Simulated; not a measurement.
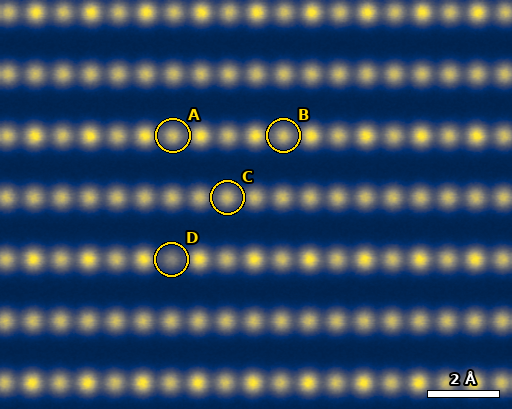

Dark-field STEM-like image of Ni3Ge (Pm-3m, No. 221) along [210]. Simulated incoherent Z contrast: every atom adds Z^1.7 spread by a probe of 0.50 Å full width; channelling and multiple scattering are left out. The probe carries 25 % of its weight in a tail 2.5 times as wide. Shot noise and a slight drift were added.

The sample is 3 repeats (24.0 Å) thick. One point defect was put into the perfect crystal, without relaxing the atoms around it. Brightness is counted from the darkest point of the image. Host structure: the geometry relaxed with DFT PBE, scalar-relativistic, plane waves, PAW.

Which ringed column holds the defect, and does it scatter more or less than its equals?

Answer. D; it scatters less. The column holds 3 atoms (Ni) through the sample, and one Ni atom is missing, so its peak drops to about 65 % of that of its equals.

Run time: the PBE cell relaxation behind this (4 atoms in its input) needed 1.9 min (wall time) on one thread (processor not recorded). The program was a development build.
